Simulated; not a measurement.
Si24C24O (cell with a defect)

Input file:

```
crystal:
  lattice:
    - [3.0919365161, 5.3553911397, 5.0742922929]
    - [-6.1838730322, 0.0, 5.0742922929]
    - [3.0919365161, -5.3553911397, 5.0742922929]
  atoms:
    - { symbol: Si, position: [0.3331939024, 0.6665272357, 0.4998605691] }
    - { symbol: Si, position: [0.6665272357, 0.9998605691, 0.8331939024] }
    - { symbol: Si, position: [0.4998605691, 0.8331939024, 0.1665272357] }
    - { symbol: Si, position: [0.4998605691, 0.3331939024, 0.6665272357] }
    - { symbol: Si, position: [0.3331939024, 0.1665272357, 0.9998605691] }
    - { symbol: Si, position: [0.6665272357, 0.4998605691, 0.3331939024] }
    - { symbol: Si, position: [0.9998605691, 0.8331939024, 0.6665272357] }
    - { symbol: Si, position: [0.8331939024, 0.6665272357, 0.9998605691] }
    - { symbol: Si, position: [0.1665272357, 0.9998605691, 0.3331939024] }
    - { symbol: Si, position: [0.8331939024, 0.1665272357, 0.4998605691] }
    - { symbol: Si, position: [0.1665272357, 0.4998605691, 0.8331939024] }
    - { symbol: Si, position: [0.9998605691, 0.3331939024, 0.1665272357] }
    - { symbol: Si, position: [0.4998605691, 0.6665272357, 0.8331939024] }
    - { symbol: Si, position: [0.8331939024, 0.9998605691, 0.1665272357] }
    - { symbol: Si, position: [0.6665272357, 0.8331939024, 0.4998605691] }
    - { symbol: Si, position: [0.6665272357, 0.3331939024, 0.9998605691] }
    - { symbol: Si, position: [0.4998605691, 0.1665272357, 0.3331939024] }
    - { symbol: Si, position: [0.8331939024, 0.4998605691, 0.6665272357] }
    - { symbol: Si, position: [0.1665272357, 0.8331939024, 0.9998605691] }
    - { symbol: Si, position: [0.9998605691, 0.6665272357, 0.3331939024] }
    - { symbol: Si, position: [0.3331939024, 0.9998605691, 0.6665272357] }
    - { symbol: Si, position: [0.9998605691, 0.1665272357, 0.8331939024] }
    - { symbol: Si, position: [0.3331939024, 0.4998605691, 0.1665272357] }
    - { symbol: Si, position: [0.1665272357, 0.3331939024, 0.4998605691] }
    - { symbol: C, position: [0.4584727643, 0.7918060976, 0.6251394309] }
    - { symbol: C, position: [0.7918060976, 0.1251394309, 0.9584727643] }
    - { symbol: C, position: [0.6251394309, 0.9584727643, 0.2918060976] }
    - { symbol: C, position: [0.6251394309, 0.4584727643, 0.7918060976] }
    - { symbol: C, position: [0.4584727643, 0.2918060976, 0.1251394309] }
    - { symbol: C, position: [0.7918060976, 0.6251394309, 0.4584727643] }
    - { symbol: C, position: [0.1251394309, 0.9584727643, 0.7918060976] }
    - { symbol: C, position: [0.9584727643, 0.7918060976, 0.1251394309] }
    - { symbol: C, position: [0.2918060976, 0.1251394309, 0.4584727643] }
    - { symbol: C, position: [0.9584727643, 0.2918060976, 0.6251394309] }
    - { symbol: C, position: [0.2918060976, 0.6251394309, 0.9584727643] }
    - { symbol: C, position: [0.1251394309, 0.4584727643, 0.2918060976] }
    - { symbol: C, position: [0.2918060976, 0.4584727643, 0.6251394309] }
    - { symbol: C, position: [0.6251394309, 0.7918060976, 0.9584727643] }
    - { symbol: C, position: [0.4584727643, 0.6251394309, 0.2918060976] }
    - { symbol: C, position: [0.4584727643, 0.1251394309, 0.7918060976] }
    - { symbol: C, position: [0.2918060976, 0.9584727643, 0.1251394309] }
    - { symbol: C, position: [0.6251394309, 0.2918060976, 0.4584727643] }
    - { symbol: C, position: [0.9584727643, 0.6251394309, 0.7918060976] }
    - { symbol: C, position: [0.7918060976, 0.4584727643, 0.1251394309] }
    - { symbol: C, position: [0.1251394309, 0.7918060976, 0.4584727643] }
    - { symbol: C, position: [0.7918060976, 0.9584727643, 0.6251394309] }
    - { symbol: C, position: [0.1251394309, 0.2918060976, 0.9584727643] }
    - { symbol: C, position: [0.9584727643, 0.1251394309, 0.2918060976] }
    - { symbol: O, position: [0.0555555556, 0.0555555556, 0.0555555556] }
  host:
    lattice:
      - [3.0919365161, 0.0, 0.0]
      - [-1.545968258, 2.6776955698, 0.0]
      - [0.0, 0.0, 5.0742922929]
    atoms:
      - { symbol: Si, position: [0.3333333333, 0.6666666667, 0.4995817072] }
      - { symbol: Si, position: [0.6666666667, 0.3333333333, 0.9995817072] }
      - { symbol: C, position: [0.3333333333, 0.6666666667, 0.8754182928] }
      - { symbol: C, position: [0.6666666667, 0.3333333333, 0.3754182928] }
basis:
  ecutwfc: 420
  xc_grid: 2
kpoints:
  mp_grid: { grid: [3, 3, 3], shift: [0.0, 0.0, 0.0] }
hamiltonian:
  xc: pbe
scf:
  occupations: { method: gaussian, width: 0.01 }
output:
  forces: true
  stress: false
  eigenvalues: true
  charged_corrections:
    defect_position: [0.05555556, 0.05555556, 0.05555556]
    epsilon: [[10.2148, 0.0, 0.0], [0.0, 10.2148, 0.0], [0.0, 0.0, 11.3838]]
  write_density: true
  write_potential: true
  elf: true
  volumetric_format: npy
relax:
  adjacent_minimum: "off"
  f_tol: 0.025
  max_steps: 45
```

Run with:

```sh
dft run input.yaml --threads 4 --pin off --max-ram 8192MiB --backend cpu --events-out ev --progress --plain --runs-dir out
```

The fields are those of the relaxed geometry.

Theory: DFT PBE, scalar-relativistic, plane waves, PAW.

Question: Predict the valence pseudo-density and electron localisation function between the atoms.

Answer: Si–C (1.86 Å): ρ is about 0.9 e/Å³ halfway; the ELF peaks at about 0.95 between the atoms.
Si–C (1.90 Å): ρ at the midpoint is about 0.86 e/Å³; the ELF peaks at about 0.95 between the atoms.

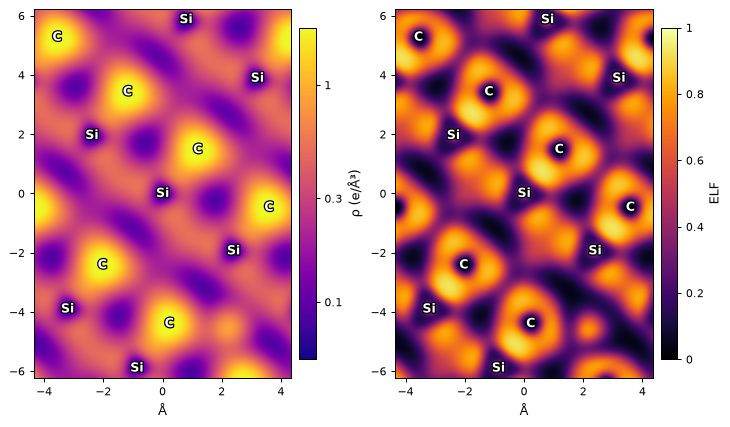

Computed valence pseudo-density and electron localisation function on the (11̄0) plane of the calculation cell, in this order. Atoms just off the plane (Si, 0.8 Å away, C, 0.9 Å away and O, 0.9 Å away) can leave unmarked features too.

Core electrons are frozen (PAW), and the valence fields are smoothed inside the atomic spheres.

Cost: the PBE relaxation behind this (49 atoms in its input) took 2.1 min on 4 threads of Arm Neoverse V2, with a peak memory of 1.8 GiB. The machine was shared with other jobs. The program was a development build.
